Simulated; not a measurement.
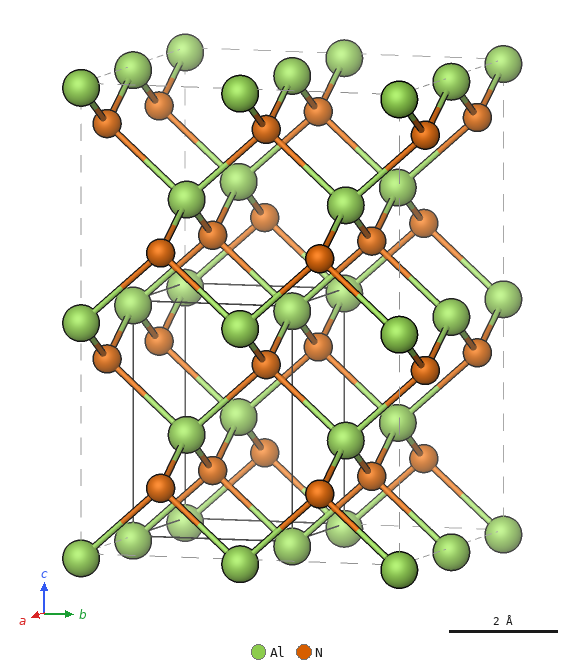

We look at a ball-and-stick model of the crystal slightly off an axis. The conventional unit cell (solid box) is repeated to 2×2×2 cells.

AlN, space group Imm2 (No. 44), a = 3.11 Å, b = 3.11 Å, c = 4.40 Å, α = 90.00°, β = 90.00°, γ = 90.00°.

Computed with an electronic-structure code, DFT PBE, scalar-relativistic, plane waves, PAW. Settings: a basis cut at 420 eV, k-points about 0.25 Å⁻¹ apart, Gaussian smearing of 0.05 eV, no spin polarisation.

Question: Is the electronic structure metallic or gapped?

Answer: A semiconductor at this level, with a gap of 2.67 eV on the k-mesh (the true edges may lie between mesh points, so the gap can be somewhat smaller).

Question: Give the pressure and its sign.

Answer: The computed pressure is 7.8 GPa (compressed: it would expand). The stress isn't hydrostatic: its largest component is 17.6 GPa in size.

The structure comes from a structure listed in the Materials Project. The cell was then strained or its atoms displaced on purpose. It was run through an electronic-structure code as a DFT input.

At this level of theory the run's own cell isn't at rest (compressed, at 8 GPa and forces up to 3.4 eV/Å), so its distances can differ from those at equilibrium, the more so the softer the solid.

Cost: the PBE single point behind this (2 atoms in its input) needed 1.1 s of wall time on 2 threads of Intel Xeon Platinum 8488C (Sapphire Rapids), with a peak memory of 0.38 GiB. Command: `dft run input.yaml --threads 2 --pin off --max-ram 5120MiB --backend cpu --events-out ev --progress --plain --runs-dir out`. The host was shared, so the time is rough. The program was a development build.
